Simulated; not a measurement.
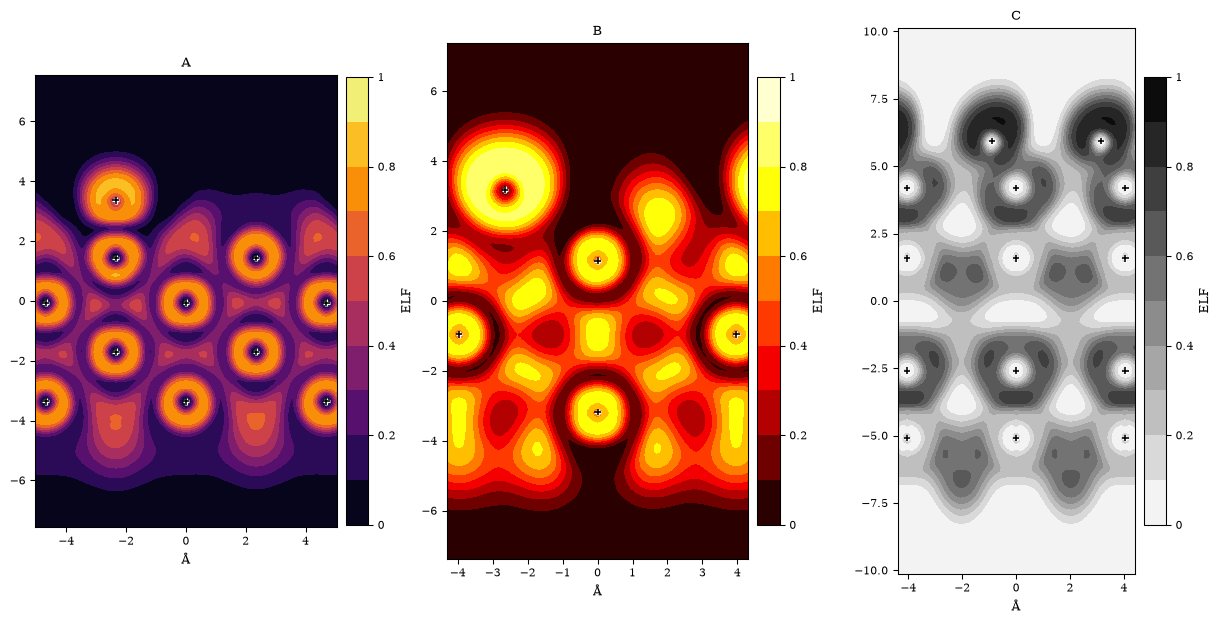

The electron localisation function of 3 systems, each on a plane through atoms (crosses mark nuclei in the plane).

These are results of DFT PBE, scalar-relativistic, plane waves, PAW, not measurements.

System 1: Ga$_{4}$As$_{4}$C (slab), the (11̄0) plane of the calculation cell, a cut from vacuum to vacuum. A point of a scan over the structure, not its minimum; not relaxed (largest force 1.9 eV/Å); PAW files of the earlier set (soft_1); the program warned that a starting moment wasn't kept; spin-polarised.

System 2: Ta$_{16}$F (slab), the (11̄0) plane of the calculation cell, a cut from vacuum to vacuum. A point of a scan over the structure, not its minimum; not relaxed (largest force 1.7 eV/Å); computed without spin polarisation; PAW files of the earlier set (soft_1).

```
Ta F
1.0
     6.63793    0.00000    0.00000
     0.00000    6.63793    0.00000
     0.00000    0.00000   20.29966
Ta F
16 1
Direct
  0.25000 0.25000 0.19705
  0.25000 0.75000 0.19705
  0.75000 0.25000 0.19705
  0.75000 0.75000 0.19705
  0.00000 0.00000 0.27880
  0.00000 0.50000 0.27880
  0.50000 0.00000 0.27880
  0.50000 0.50000 0.27880
  0.25000 0.25000 0.35991
  0.25000 0.75000 0.35991
  0.75000 0.25000 0.35991
  0.75000 0.75000 0.35991
  0.00000 0.00000 0.43349
  0.00000 0.50000 0.43349
  0.50000 0.00000 0.43349
  0.50000 0.50000 0.43349
  0.00000 0.00000 0.52842
```

System 3: Ti$_{9}$Cl (slab), the (100) plane of the calculation cell, a cut from vacuum to vacuum. A point of a scan over the structure, not its minimum; not relaxed (largest force 0.7 eV/Å); computed without spin polarisation; PAW files of the earlier set (soft_1).

```cif
data_structure
_symmetry_space_group_name_H-M 'P 1'
_symmetry_Int_Tables_number 1
_cell_length_a 2.8320
_cell_length_b 7.9317
_cell_length_c 19.9269
_cell_angle_alpha 90.000
_cell_angle_beta 90.000
_cell_angle_gamma 90.000
_cell_volume 447.60
loop_
_atom_site_label
_atom_site_type_symbol
_atom_site_fract_x
_atom_site_fract_y
_atom_site_fract_z
_atom_site_occupancy
Ti1 Ti 0.00000 0.50000 0.20073 1
Ti2 Ti 0.50000 0.16667 0.20073 1
Ti3 Ti 0.50000 0.83333 0.20073 1
Ti4 Ti 0.00000 0.00000 0.31221 1
Ti5 Ti 0.50000 0.66849 0.31087 1
Ti6 Ti 0.50000 0.33151 0.31087 1
Ti7 Ti 0.00000 0.50000 0.41776 1
Ti8 Ti 0.50000 0.16664 0.42289 1
Ti9 Ti 0.50000 0.83336 0.42289 1
Cl1 Cl 0.00000 0.16664 0.51980 1
```

Match each panel to its system.

Answer. Panel A is system 2, Ta$_{16}$F: the plane holds Ta and F. Ta–F (1.93 Å): the ELF peaks at about 0.80 in the valence shell of F, 0.6 Å from its nucleus, and drops to about 0.20 between the two atoms (no shared electron pair shows on this line). Panel B is system 3, Ti$_{9}$Cl: the plane holds Ti and Cl. Panel C is system 1, Ga$_{4}$As$_{4}$C: the plane holds Ga, As and C. As–C (1.96 Å): the ELF peaks at about 0.75 between the atoms.

Cost: 3 timed runs behind this (PBE relaxation; inputs of 9 to 17 atoms) took 29 s to 4.1 min of wall time each, on 4 threads of Intel Xeon 6975P-C (Granite Rapids) or Intel Xeon Platinum 8175M (Skylake/Cascade Lake). Launch command: `dft run input.yaml --threads 4 --pin off --max-ram 12288MiB --backend cpu --events-out ev --progress --plain --runs-dir out`. The hosts were shared, so the times are rough. The program was a development build.
